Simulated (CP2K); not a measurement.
**CuAu: 6 runs along one coordinate**

System: CuAu (2 atoms in the cell).
Method: Kohn-Sham DFT of a periodic cell, PBEsol, GTH-PBE with UZH-TZVP basis, no spin polarisation (CP2K 2026.2).

The 6 runs differ only in the geometry, by an even scaling of the cell at fixed fractional positions. The structure derives from an entry of the Crystallography Open Database.

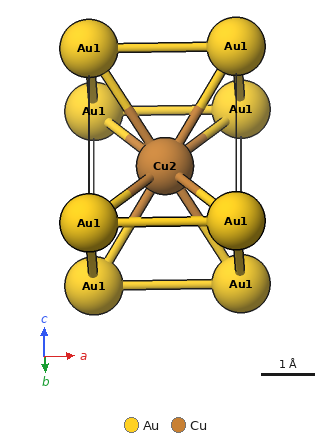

Figure 1. The structure of run 4 (ball-and-stick view of the cell of the calculation, seen at an oblique angle; atoms are numbered from 1 in the order of the input). An atom can appear more than once, as a periodic image.

**Input of run 4**
```
&GLOBAL
  PROJECT cuau_eos
  RUN_TYPE ENERGY_FORCE
  PRINT_LEVEL LOW
&END GLOBAL
&FORCE_EVAL
  METHOD QS
  STRESS_TENSOR ANALYTICAL
  &DFT
    BASIS_SET_FILE_NAME BASIS_MOLOPT_UZH
    POTENTIAL_FILE_NAME POTENTIAL_UZH
    WFN_RESTART_FILE_NAME previous-RESTART.kp
    &MGRID
      CUTOFF 500
      REL_CUTOFF 60
      NGRIDS 5
    &END MGRID
    &QS
      METHOD GPW
      EPS_DEFAULT 1.0E-10
    &END QS
    &KPOINTS
      SCHEME MONKHORST-PACK 9 9 7
      GAMMA_CENTERED T
      SYMMETRY T
      SYMMETRY_BACKEND SPGLIB
    &END KPOINTS
    &SCF
      SCF_GUESS RESTART
      EPS_SCF 1.0E-6
      MAX_SCF 100
      ADDED_MOS 16
      CHOLESKY OFF
      EPS_EIGVAL 1.0E-7
      &DIAGONALIZATION ON
        ALGORITHM STANDARD
      &END DIAGONALIZATION
      &MIXING ON
        METHOD BROYDEN_MIXING
        ALPHA 0.4
        BETA 1.5
        NBUFFER 8
      &END MIXING
      &SMEAR ON
        METHOD FERMI_DIRAC
        ELECTRONIC_TEMPERATURE 580.23
      &END SMEAR
    &END SCF
    &XC
      &XC_FUNCTIONAL
        &GGA_X_PBE_SOL
        &END GGA_X_PBE_SOL
        &GGA_C_PBE_SOL
        &END GGA_C_PBE_SOL
      &END XC_FUNCTIONAL
    &END XC
    &PRINT
      &KPOINTS ON
      &END KPOINTS
      &MULLIKEN ON
      &END MULLIKEN
      &MO ON
        ENERGIES T
        OCCUPATION_NUMBERS T
        &EACH
          QS_SCF 0
        &END EACH
        ADD_LAST NUMERIC
      &END MO
    &END PRINT
  &END DFT
  &SUBSYS
    &CELL
      ABC 2.8293642325 2.8293642325 3.7094046847
      ALPHA_BETA_GAMMA 90.0000000000 90.0000000000 90.0000000000
      PERIODIC XYZ
    &END CELL
    &COORD
      Au  0.0000000000 0.0000000000 0.0000000000
      Cu  1.4146821163 1.4146821163 1.8547023423
    &END COORD
    &KIND Au
      BASIS_SET TZVP-MOLOPT-PBE-GTH-q11
      POTENTIAL GTH-PBE-q11
    &END KIND
    &KIND Cu
      BASIS_SET TZVP-MOLOPT-PBE-GTH-q11
      POTENTIAL GTH-PBE-q11
    &END KIND
    &PRINT
      &ATOMIC_COORDINATES ON
      &END ATOMIC_COORDINATES
      &CELL ON
      &END CELL
    &END PRINT
  &END SUBSYS
  &PRINT
    &FORCES ON
    &END FORCES
    &STRESS_TENSOR ON
    &END STRESS_TENSOR
  &END PRINT
&END FORCE_EVAL
```

Command:
```bash
OMP_NUM_THREADS=1 cp2k.psmp -i cuau_eos.inp -o cuau_eos.out
```

Run 3 differs from it as follows:
```diff
-      ABC 2.8293642325 2.8293642325 3.7094046847
+      ABC 2.7918847965 2.7918847965 3.6602677112
-      Cu  1.4146821163 1.4146821163 1.8547023423
+      Cu  1.3959423983 1.3959423983 1.8301338556
```

**Results, with one run withheld**

```tsv
run	volume per atom (Å³)	free energy per atom, from the lowest run given (meV)	pressure (GPa)
1	13.683	35.34	13.59
2	13.974	15.12	8.77
3	14.265	?	?
4	14.847	0.00	−2.50
5	15.139	7.22	−5.39
6	15.430	19.37	−7.92
```

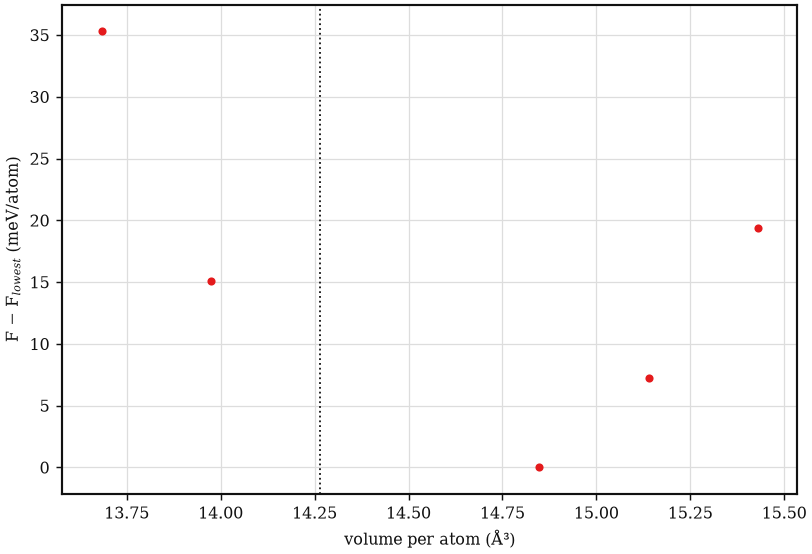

Figure 2. Free energy per atom of the runs given; the dotted line marks run 3.

What should run 3 give?

A cubic polynomial in V^(−2/3) (the Birch–Murnaghan form), fitted to the 5 runs given, misses them by at most 0.01 meV per atom. With x = V^(−2/3) − 0.16749 Å⁻², it reads F = −1.7402 + 325.85 x + 6.289e+05 x² + 2.748e+06 x³ (meV per atom). At run 3 it gives 3.13 meV per atom, and the run itself gives 3.13. The slope of the fit gives a pressure −dF/dV of 4.52 GPa there, and the run prints 4.52 GPa. The fit has its minimum at 14.623 Å³ per atom, where V d²F/dV² gives 171 GPa. Cell shape and fractional positions are held, so this is the stiffness under even scaling; the relaxed bulk modulus wasn't computed.

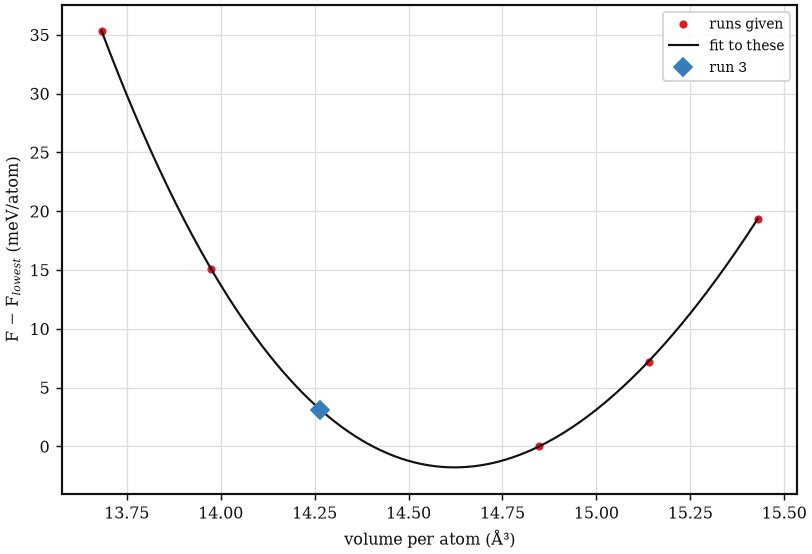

Figure 3. The fit and the withheld run.

**Some lines of the output (run 3)**
```
[...]
 CELL| Volume [angstrom^3]:                                            28.530399
 CELL_REF| Volume [angstrom^3]:                                        28.530399
                        Smear method:                                FERMI_DIRAC
  Step     Update method      Time    Convergence         Total energy    Change
  Fermi energy:                                                 0.33413700236244
  Total energy:                                               -80.77046644436825
  Total energy (extrapolated to T->0):                        -80.77039923321888
 MO| E(Fermi):            0.334137 a.u.          9.092330 eV
```

Notes: Spin–orbit coupling is left out, which matters for Au.

Time and hardware: 6 timed runs behind this (PBEsol single point; inputs of 2 atoms) took 2.3 to 3 min of wall time each (median 2.6 min), on one thread of Intel Xeon Platinum 8488C (Sapphire Rapids). The hosts were shared with other jobs, which can slow a run.
